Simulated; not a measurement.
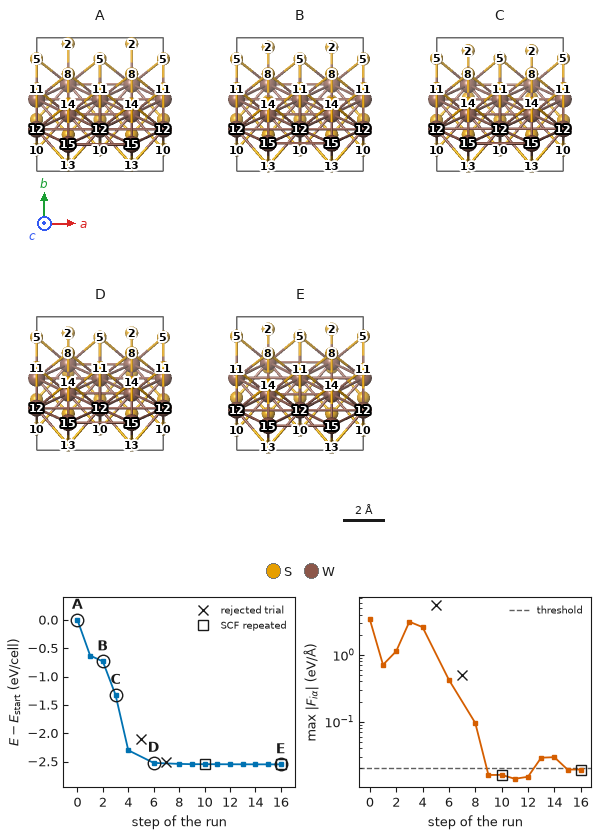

Frames of a relaxation of a slab of composition WS₂ (cut from the R3m phase), marked on the history of the run. Style: ball-and-stick. Shown: the 2 × 1 repeat of the cell, outlined in the plane, without the vacuum (origin shifted), along the c axis.

Case: (0 1 2) slab, atoms relaxed. The slab is the (0 1 2) face of WS2.

The calculation used DFT PBEsol, scalar-relativistic, plane waves, PAW. Set-up: plane-wave cutoff 420 eV; k-point mesh 8 × 4 × 1; occupations gaussian; smearing width 0.05 eV; no spin polarisation; dipole correction; atoms relaxed in a fixed cell; force threshold 0.02 eV/Å; at most 60 steps.

Question: Describe the path.

Answer: The energy falls by 2.550 eV per cell of the calculation in 12 accepted moves (16 points after the start). The largest force component goes from 3.4 to 0.019 eV/Å. The line search rejected the trial steps at points 5, 7 of the run, counted from 0. 2 steps only repeated the SCF at the same geometry. An S atom moves most relative to the structure's centre: 0.80 Å within the plane. By element the largest moves are S 0.80 Å, W 0.25 Å. The cell stays as it was. Among the contacts that change: S–S 3.133 → 1.998 Å, W–W 3.148 → 2.974 Å, S–W 2.399 → 2.233 Å, W–W 3.148 → 3.027 Å. New near contacts form, among them: S–S (3.13 → 2.00 Å). Among the angles between lasting bonds that change: S–W–S 81.5° → 92.0°, W–W–W 60.0° → 63.9°, W–S–W 82.0° → 78.2°. Cost: 7.2 min on 2 threads of Intel(R) Xeon(R) 6975P-C (Granite Rapids) (shared host), peak memory 1.3 GiB. From step 0 to 2: a W atom moves most (0.23 Å), energy −0.734 eV per cell of the calculation. From step 2 to 3: an S atom moves most (0.20 Å), energy −0.591 eV per cell of the calculation. From step 3 to 6: an S atom moves most (0.25 Å), energy −1.199 eV per cell of the calculation. From step 6 to 16: an S atom moves most (0.25 Å), energy −25.4 meV per cell of the calculation.
